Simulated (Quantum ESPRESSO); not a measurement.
Band-structure run, with input and output: Bi₂Se₃ (part 2 of 2)

Bi₂Se₃ (R-3m, 5 atoms in the cell); Kohn-Sham DFT of a periodic cell, r2SCAN, SG15 PBE 1.2, no spin polarisation (Quantum ESPRESSO 7.5); cutoff 952.4 eV, 4×4×4 k-mesh, fermi-dirac of 0.05 eV. The structure derives from an entry of the Crystallography Open Database.

Geometry of the input (Å; fractional positions):
```
2.0715  1.1960  9.5453
-2.0715  1.1960  9.5453
0.0000  -2.3920  9.5453
Bi 0.5992  0.5992  0.5992
Bi 0.4008  0.4008  0.4008
Se 0.7883  0.7883  0.7883
Se 0.2117  0.2117  0.2117
Se 0.0000  0.0000  0.0000
```

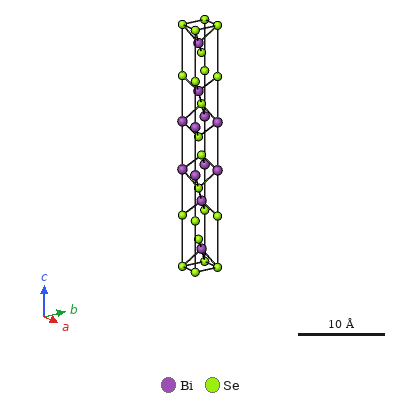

The structure (ball-and-stick view of the cell 3 times as large as that of the calculation, set on its symmetry axes, seen slightly off an axis). An atom can appear more than once, as a periodic image.

Log, continued
```
   -14.9899 -14.9813 -14.9439 -14.9408 -14.9389 -14.9357 -14.9139 -14.9125
   -14.9121 -14.9087  -5.3543  -5.2532  -5.1711  -3.4563  -3.0770   2.3533
     4.3103   4.3827   4.4872   4.7849   4.8220   5.7437   6.6959   7.3405
     8.9515   9.9568  11.1639  11.2668  12.2446  12.4130  12.6069  14.4989
    17.3245

          k =-0.2555 0.1475 0.0370 (  9486 PWs)   bands (ev):

   -14.9734 -14.9679 -14.9479 -14.9452 -14.9346 -14.9302 -14.9235 -14.9232
   -14.9199 -14.9197  -6.6162  -5.9850  -5.1440  -2.6273  -2.0280   3.6893
     4.1979   4.6775   4.9490   5.4697   6.0300   6.6680   6.7689   7.3453
     9.3086  10.0055  10.2065  10.8793  11.2125  12.2287  13.0724  14.7375
    15.8171

          k =-0.2555-0.1475 0.0739 (  9489 PWs)   bands (ev):

   -14.9733 -14.9680 -14.9479 -14.9452 -14.9346 -14.9303 -14.9235 -14.9230
   -14.9199 -14.9198  -6.6013  -6.0201  -5.1226  -2.5691  -2.0964   3.4387
     4.5535   4.8613   4.9250   5.6980   5.9759   6.4812   6.5893   6.8492
     9.6771  10.3176  10.3282  10.8704  11.1762  11.9552  13.1364  14.7002
    15.8915

          k =-0.2555 0.7374-0.0370 (  9464 PWs)   bands (ev):

   -14.9766 -14.9731 -14.9534 -14.9465 -14.9309 -14.9308 -14.9227 -14.9219
   -14.9126 -14.9096  -5.5848  -5.3010  -4.8512  -3.3345  -3.1939   3.0366
     3.1868   4.0615   4.1425   4.5545   5.3575   6.1972   6.9127   6.9876
     9.9632  10.0947  10.7880  11.6783  12.1389  12.7152  13.9678  14.4577
    14.8232

          k =-0.2555 0.4425 0.0000 (  9454 PWs)   bands (ev):

   -14.9767 -14.9730 -14.9534 -14.9465 -14.9309 -14.9308 -14.9227 -14.9219
   -14.9127 -14.9095  -5.6248  -5.2107  -4.9032  -3.3218  -3.2063   2.9920
     3.0096   4.3374   4.4396   4.8411   4.9129   6.0297   6.4248   7.2720
     9.8109  10.5786  10.9120  11.9154  12.0151  12.3192  13.9971  14.1751
    15.6884

          k = 0.5109-0.2950-0.0739 (  9470 PWs)   bands (ev):

   -14.9899 -14.9813 -14.9439 -14.9408 -14.9389 -14.9357 -14.9139 -14.9125
   -14.9121 -14.9087  -5.3543  -5.2532  -5.1711  -3.4563  -3.0770   2.3533
     4.3103   4.3827   4.4872   4.7849   4.8220   5.7437   6.6959   7.3405
     8.9515   9.9568  11.1639  11.2668  12.2446  12.4130  12.6069  14.4989
    17.3244

          k = 0.5109-0.5900-0.0370 (  9464 PWs)   bands (ev):

   -14.9766 -14.9731 -14.9534 -14.9465 -14.9309 -14.9308 -14.9227 -14.9219
   -14.9126 -14.9096  -5.5848  -5.3010  -4.8512  -3.3345  -3.1939   3.0366
     3.1868   4.0615   4.1425   4.5545   5.3575   6.1972   6.9127   6.9876
     9.9632  10.0947  10.7880  11.6783  12.1389  12.7152  13.9678  14.4577
    14.8232

          k = 0.5109 0.2950-0.1478 (  9440 PWs)   bands (ev):

   -14.9896 -14.9815 -14.9440 -14.9407 -14.9388 -14.9358 -14.9139 -14.9123
   -14.9121 -14.9089  -5.3791  -5.2194  -5.1657  -3.5698  -2.9704   2.7104
     3.4610   3.9403   4.2777   5.2368   5.9853   6.0202   6.2863   6.8911
     9.5006  10.0101  10.6532  11.1236  11.5868  12.3477  13.4737  15.4437
    15.8191

          k = 0.2555 0.1475 0.0370 (  9486 PWs)   bands (ev):

   -14.9734 -14.9679 -14.9479 -14.9452 -14.9346 -14.9302 -14.9235 -14.9232
   -14.9199 -14.9197  -6.6162  -5.9850  -5.1440  -2.6273  -2.0280   3.6893
     4.1979   4.6775   4.9490   5.4697   6.0300   6.6680   6.7689   7.3453
     9.3086  10.0055  10.2065  10.8793  11.2125  12.2287  13.0724  14.7375
    15.8171

          k = 0.2555-0.1475 0.0739 (  9489 PWs)   bands (ev):

   -14.9733 -14.9680 -14.9479 -14.9452 -14.9346 -14.9303 -14.9235 -14.9230
   -14.9199 -14.9198  -6.6013  -6.0201  -5.1226  -2.5691  -2.0964   3.4387
     4.5535   4.8613   4.9250   5.6980   5.9759   6.4812   6.5893   6.8492
     9.6771  10.3176  10.3282  10.8704  11.1762  11.9552  13.1364  14.7002
    15.8915

          k = 0.2555 0.7374-0.0370 (  9464 PWs)   bands (ev):

   -14.9766 -14.9731 -14.9534 -14.9465 -14.9309 -14.9308 -14.9227 -14.9219
   -14.9126 -14.9096  -5.5848  -5.3010  -4.8512  -3.3345  -3.1939   3.0366
     3.1868   4.0615   4.1425   4.5545   5.3575   6.1972   6.9127   6.9876
     9.9632  10.0947  10.7880  11.6783  12.1389  12.7152  13.9678  14.4577
    14.8232

          k = 0.2555 0.4425 0.0000 (  9454 PWs)   bands (ev):

   -14.9767 -14.9730 -14.9534 -14.9465 -14.9309 -14.9308 -14.9227 -14.9219
   -14.9127 -14.9095  -5.6248  -5.2107  -4.9032  -3.3218  -3.2063   2.9920
     3.0096   4.3374   4.4396   4.8411   4.9129   6.0297   6.4248   7.2720
     9.8109  10.5786  10.9120  11.9154  12.0151  12.3192  13.9971  14.1750
    15.6895

          k = 0.0000 0.2950 0.0739 (  9489 PWs)   bands (ev):

   -14.9733 -14.9680 -14.9479 -14.9452 -14.9346 -14.9303 -14.9235 -14.9230
   -14.9199 -14.9198  -6.6013  -6.0201  -5.1226  -2.5691  -2.0964   3.4387
     4.5535   4.8613   4.9250   5.6980   5.9759   6.4812   6.5893   6.8492
     9.6771  10.3176  10.3282  10.8704  11.1762  11.9552  13.1364  14.7002
    15.8915

          k =-0.0000 0.0000 0.1109 (  9501 PWs)   bands (ev):

   -14.9591 -14.9591 -14.9563 -14.9563 -14.9340 -14.9313 -14.9259 -14.9259
   -14.9224 -14.9224  -7.1370  -6.6195  -5.3028  -2.4062  -1.1414   5.3017
     5.8648   5.8648   6.1113   6.1113   6.1269   6.6528   6.6528   7.6712
     8.5544   9.5206   9.5206  10.1883  10.5879  10.5879  14.3903  15.1977
    15.4208

          k = 0.0000 0.8849 0.0000 (  9485 PWs)   bands (ev):

   -14.9733 -14.9680 -14.9479 -14.9452 -14.9346 -14.9302 -14.9235 -14.9231
   -14.9199 -14.9197  -6.5238  -6.1849  -4.9807  -2.7729  -1.9412   3.6237
     4.2203   4.9017   5.0537   5.2881   5.7059   6.7964   6.8027   7.6120
     8.9712   9.9274  10.2054  10.9896  11.4875  12.0419  13.3086  14.8004
    15.2641

          k = 0.0000 0.5900 0.0370 (  9439 PWs)   bands (ev):

   -14.9898 -14.9814 -14.9440 -14.9407 -14.9389 -14.9358 -14.9139 -14.9124
   -14.9121 -14.9088  -5.3685  -5.2335  -5.1695  -3.5188  -3.0179   2.4910
     3.8913   4.0902   4.3536   5.0219   5.2470   6.3174   6.5044   6.8652
     9.3435  10.2496  10.4296  11.1719  11.9740  12.5264  13.0556  14.7284
    16.8456

          k = 0.7664-0.1475-0.0370 (  9464 PWs)   bands (ev):

   -14.9766 -14.9731 -14.9534 -14.9465 -14.9309 -14.9308 -14.9227 -14.9219
   -14.9126 -14.9096  -5.5848  -5.3010  -4.8512  -3.3345  -3.1939   3.0366
     3.1868   4.0615   4.1425   4.5545   5.3575   6.1972   6.9127   6.9876
     9.9632  10.0947  10.7880  11.6783  12.1389  12.7152  13.9678  14.4577
    14.8232

          k = 0.7664-0.4425-0.0000 (  9485 PWs)   bands (ev):

   -14.9733 -14.9680 -14.9479 -14.9452 -14.9346 -14.9302 -14.9235 -14.9231
   -14.9199 -14.9197  -6.5238  -6.1849  -4.9807  -2.7729  -1.9412   3.6237
     4.2203   4.9017   5.0537   5.2881   5.7059   6.7964   6.8027   7.6120
     8.9712   9.9274  10.2054  10.9896  11.4875  12.0419  13.3086  14.8004
    15.2641

          k = 0.7664 0.4425-0.1109 (  9493 PWs)   bands (ev):

   -14.9733 -14.9680 -14.9479 -14.9452 -14.9346 -14.9302 -14.9235 -14.9230
   -14.9198 -14.9198  -6.4928  -6.2304  -4.9650  -2.7342  -1.9902   3.4059
     4.5448   4.9116   5.2495   5.5365   5.6192   6.3448   6.6466   7.2799
     9.3100  10.0162  10.7201  10.9686  11.4787  11.6493  13.4186  14.6424
    15.4750

          k = 0.7664 0.1475-0.0739 (  9460 PWs)   bands (ev):

   -14.9764 -14.9731 -14.9535 -14.9464 -14.9309 -14.9308 -14.9227 -14.9218
   -14.9125 -14.9097  -5.5061  -5.4171  -4.8120  -3.3453  -3.1833   3.2372
     3.2973   3.7372   4.0275   4.2575   5.7350   6.3799   6.8143   7.1795
     9.7690  10.0794  10.5590  11.4143  12.5385  12.7947  14.1398  14.2788
    14.7614

          k = 0.5109 0.0000 0.0000 (  9454 PWs)   bands (ev):

   -14.9767 -14.9730 -14.9534 -14.9465 -14.9309 -14.9308 -14.9227 -14.9219
   -14.9127 -14.9095  -5.6248  -5.2107  -4.9032  -3.3218  -3.2063   2.9920
     3.0096   4.3374   4.4396   4.8411   4.9129   6.0297   6.4248   7.2720
     9.8109  10.5786  10.9120  11.9154  12.0151  12.3192  13.9971  14.1751
    15.6884

          k = 0.5109-0.2950 0.0370 (  9439 PWs)   bands (ev):

   -14.9898 -14.9814 -14.9440 -14.9407 -14.9389 -14.9358 -14.9139 -14.9124
   -14.9121 -14.9088  -5.3685  -5.2335  -5.1695  -3.5188  -3.0179   2.4910
     3.8913   4.0902   4.3536   5.0219   5.2470   6.3174   6.5044   6.8652
     9.3435  10.2496  10.4296  11.1719  11.9740  12.5264  13.0556  14.7284
    16.8456

          k = 0.5109 0.5900-0.0739 (  9460 PWs)   bands (ev):

   -14.9764 -14.9731 -14.9535 -14.9464 -14.9309 -14.9308 -14.9227 -14.9218
   -14.9125 -14.9097  -5.5061  -5.4171  -4.8120  -3.3453  -3.1833   3.2372
     3.2973   3.7372   4.0275   4.2575   5.7350   6.3799   6.8143   7.1795
     9.7690  10.0794  10.5590  11.4143  12.5385  12.7947  14.1398  14.2788
    14.7614

          k = 0.5109 0.2950-0.0370 (  9439 PWs)   bands (ev):

   -14.9898 -14.9814 -14.9440 -14.9407 -14.9389 -14.9358 -14.9139 -14.9124
   -14.9121 -14.9088  -5.3685  -5.2335  -5.1695  -3.5188  -3.0179   2.4910
     3.8913   4.0902   4.3536   5.0219   5.2470   6.3174   6.5044   6.8652
     9.3435  10.2496  10.4296  11.1719  11.9740  12.5264  13.0556  14.7284
    16.8456

          k =-0.5109-0.2950-0.0739 (  9470 PWs)   bands (ev):

   -14.9899 -14.9813 -14.9439 -14.9408 -14.9389 -14.9357 -14.9139 -14.9125
   -14.9121 -14.9087  -5.3543  -5.2532  -5.1711  -3.4563  -3.0770   2.3533
     4.3103   4.3827   4.4872   4.7849   4.8220   5.7437   6.6959   7.3405
     8.9515   9.9568  11.1639  11.2668  12.2446  12.4130  12.6069  14.4989
    17.3244

          k =-0.5109-0.5900-0.0370 (  9464 PWs)   bands (ev):

   -14.9766 -14.9731 -14.9534 -14.9465 -14.9309 -14.9308 -14.9227 -14.9219
   -14.9126 -14.9096  -5.5848  -5.3010  -4.8512  -3.3345  -3.1939   3.0366
     3.1868   4.0615   4.1425   4.5545   5.3575   6.1972   6.9127   6.9876
     9.9632  10.0947  10.7880  11.6783  12.1389  12.7152  13.9678  14.4577
    14.8232

          k =-0.5109 0.2950-0.1478 (  9440 PWs)   bands (ev):

   -14.9896 -14.9815 -14.9440 -14.9407 -14.9388 -14.9358 -14.9139 -14.9123
   -14.9121 -14.9089  -5.3791  -5.2194  -5.1657  -3.5698  -2.9704   2.7104
     3.4610   3.9403   4.2777   5.2368   5.9853   6.0202   6.2863   6.8911
     9.5006  10.0101  10.6532  11.1236  11.5868  12.3477  13.4737  15.4437
    15.8191

          k =-0.7664-0.1475-0.0370 (  9464 PWs)   bands (ev):

   -14.9766 -14.9731 -14.9534 -14.9465 -14.9309 -14.9308 -14.9227 -14.9219
   -14.9126 -14.9096  -5.5848  -5.3010  -4.8512  -3.3345  -3.1939   3.0366
     3.1868   4.0615   4.1425   4.5545   5.3575   6.1972   6.9127   6.9876
     9.9632  10.0947  10.7880  11.6783  12.1389  12.7152  13.9678  14.4577
    14.8232

          k =-0.7664-0.4425-0.0000 (  9485 PWs)   bands (ev):

   -14.9733 -14.9680 -14.9479 -14.9452 -14.9346 -14.9302 -14.9235 -14.9231
   -14.9199 -14.9197  -6.5238  -6.1849  -4.9807  -2.7729  -1.9412   3.6237
     4.2203   4.9017   5.0537   5.2881   5.7059   6.7964   6.8027   7.6120
     8.9712   9.9274  10.2054  10.9896  11.4875  12.0419  13.3086  14.8004
    15.2641

          k =-0.7664 0.4425-0.1109 (  9493 PWs)   bands (ev):

   -14.9733 -14.9680 -14.9479 -14.9452 -14.9346 -14.9302 -14.9235 -14.9230
   -14.9198 -14.9198  -6.4928  -6.2304  -4.9650  -2.7342  -1.9902   3.4059
     4.5448   4.9116   5.2495   5.5365   5.6192   6.3448   6.6466   7.2799
     9.3100  10.0162  10.7201  10.9686  11.4787  11.6493  13.4186  14.6424
    15.4750

          k =-0.7664 0.1475-0.0739 (  9460 PWs)   bands (ev):

   -14.9764 -14.9731 -14.9535 -14.9464 -14.9309 -14.9308 -14.9227 -14.9218
   -14.9125 -14.9097  -5.5061  -5.4171  -4.8120  -3.3453  -3.1833   3.2372
     3.2973   3.7372   4.0275   4.2575   5.7350   6.3799   6.8143   7.1795
     9.7690  10.0794  10.5590  11.4143  12.5385  12.7947  14.1398  14.2788
    14.7614

          k = 0.0000-0.5900-0.1478 (  9440 PWs)   bands (ev):

   -14.9896 -14.9815 -14.9440 -14.9407 -14.9388 -14.9358 -14.9139 -14.9123
   -14.9121 -14.9089  -5.3791  -5.2194  -5.1657  -3.5698  -2.9704   2.7104
     3.4610   3.9403   4.2777   5.2368   5.9853   6.0202   6.2863   6.8911
     9.5006  10.0101  10.6532  11.1236  11.5868  12.3477  13.4737  15.4437
    15.8191

          k =-0.0000-0.8849-0.1109 (  9493 PWs)   bands (ev):

   -14.9733 -14.9680 -14.9479 -14.9452 -14.9346 -14.9302 -14.9235 -14.9230
   -14.9198 -14.9198  -6.4928  -6.2304  -4.9650  -2.7342  -1.9902   3.4059
     4.5448   4.9116   5.2495   5.5365   5.6192   6.3448   6.6466   7.2799
     9.3100  10.0162  10.7201  10.9686  11.4787  11.6493  13.4186  14.6424
    15.4750

          k = 0.0000 0.0000-0.2218 (  9510 PWs)   bands (ev):

   -14.9591 -14.9591 -14.9563 -14.9563 -14.9339 -14.9314 -14.9260 -14.9260
   -14.9224 -14.9224  -7.0314  -6.7987  -5.1615  -2.6118  -0.9779   5.1381
     5.8316   5.8316   6.2167   6.2167   6.3408   6.5561   6.5561   7.4926
     8.7118   9.7082   9.7082  10.1342  10.3896  10.3896  14.3490  15.2813
    15.2813

     the Fermi energy is     8.1185 ev

!    total energy              =    -327.34790833 Ry
     estimated scf accuracy    <          4.3E-09 Ry
     smearing contrib. (-TS)   =      -0.00001661 Ry
     internal energy E=F+TS    =    -327.34789172 Ry

     The total energy is F=E-TS. E is the sum of the following terms:
     one-electron contribution =    -121.85002156 Ry
     hartree contribution      =      80.89525042 Ry
     xc contribution           =     -42.52846799 Ry
     ewald contribution        =    -243.86465258 Ry

     convergence has been achieved in  14 iterations

     Forces acting on atoms (cartesian axes, Ry/au):

     atom    1 type  1   force =    -0.00000005   -0.00000016    0.00500406
     atom    2 type  1   force =     0.00000002   -0.00000005   -0.00500129
     atom    3 type  2   force =    -0.00000002    0.00000007   -0.00352901
     atom    4 type  2   force =     0.00000007    0.00000009    0.00352566
     atom    5 type  2   force =    -0.00000002    0.00000005    0.00000058

     Total force =     0.008657     Total SCF correction =     0.000268

     Computing stress (Cartesian axis) and pressure

          total   stress  (Ry/bohr**3)                   (kbar)     P=        8.44
   0.00005544   0.00000000  -0.00000000            8.16        0.00       -0.00
   0.00000000   0.00005544  -0.00000000            0.00        8.16       -0.00
  -0.00000000  -0.00000000   0.00006121           -0.00       -0.00        9.00

=------------------------------------------------------------------------------=
   JOB DONE.
=------------------------------------------------------------------------------=
```

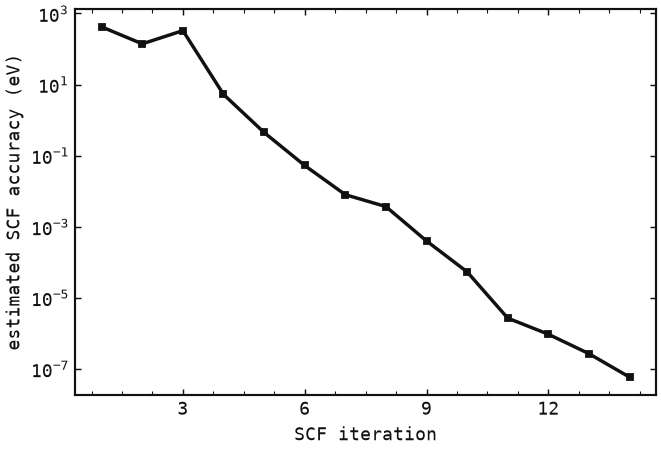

Convergence of the self-consistent field: estimated SCF accuracy against the iteration. The field takes 14 iterations in all.

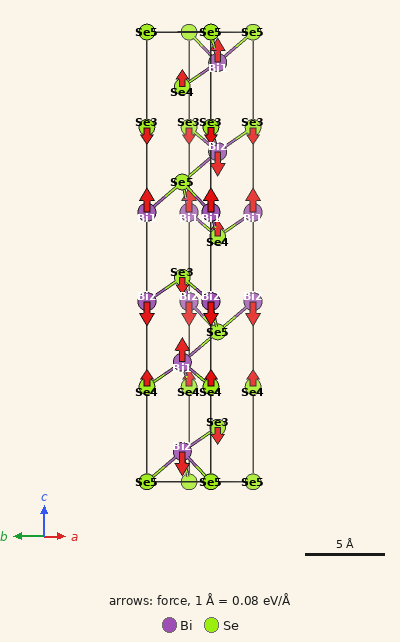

Forces on the atoms as red arrows (ball-and-stick view of the cell 3 times as large as that of the calculation, set on its symmetry axes, seen at an oblique angle; atoms are numbered from 1 in the order of the input). The largest act on Bi1, Bi2 (0.13 eV/Å); Se3, Se4 (0.09 eV/Å). The geometry is not a stationary point of this energy.
